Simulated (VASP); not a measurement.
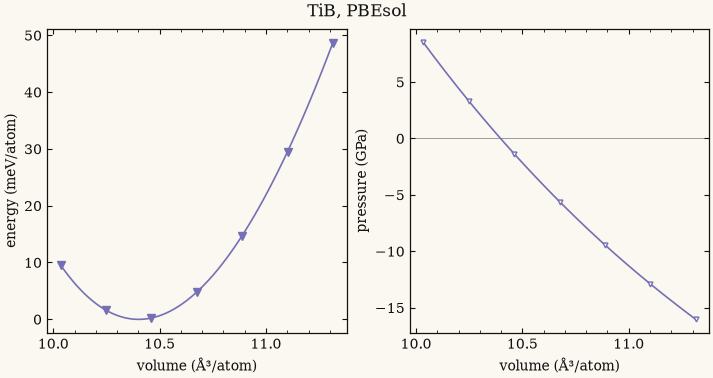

**Figure.** Energy and pressure against volume for TiB, space group Pnma (No. 62).

A third-order Birch–Murnaghan fit gives V0 = 10.40 Å³/atom, B0 = 223 GPa and B′ = 3.9. The energy is 9.58 meV/atom at volume 10.03 Å³/atom and 48.72 meV/atom at 11.31 Å³/atom; the lowest computed point is at volume 10.46 Å³/atom (0.24 meV/atom), and no other minimum shows. The pressure falls from 8.51 GPa at volume 10.03 Å³/atom to −16.03 GPa at 11.31 Å³/atom, and changes sign near 10.40 Å³/atom.

How it was computed, with VASP 6.6.1: plane-wave DFT, no spin polarisation; energies at scaled volumes of the given cell, shape and fractions fixed, counted from the fit's minimum, third-order Birch-Murnaghan fit. Level: PBEsol.

k mesh 5×9×6; occupations Fermi–Dirac; smearing width 0.05 eV; potentials VASP PAW PBE potentials, recommended; wave cutoff 520 eV.

Cell as given: a = 6.120 Å, b = 3.060 Å, c = 4.560 Å, α = 90.00°, β = 90.00°, γ = 90.00°; 8 atoms.

Caveats: the atomic fractions, and in a volume scan the shape, are frozen while scaling, which makes layered, chain and framework solids too stiff.

Wall time of the runs with 8 atoms in the input: PBEsol single point, 73 s; PBEsol equation of state (7 runs), 72 s to 8.6 min each. They ran on 2 MPI ranks of AMD EPYC 9R14 (Zen 4). Launch command: `mpirun -np 2 vasp_std > vasp.out`. The times give a sense of scale, and aren't a controlled comparison. The hosts were shared with other jobs, which can slow a run.
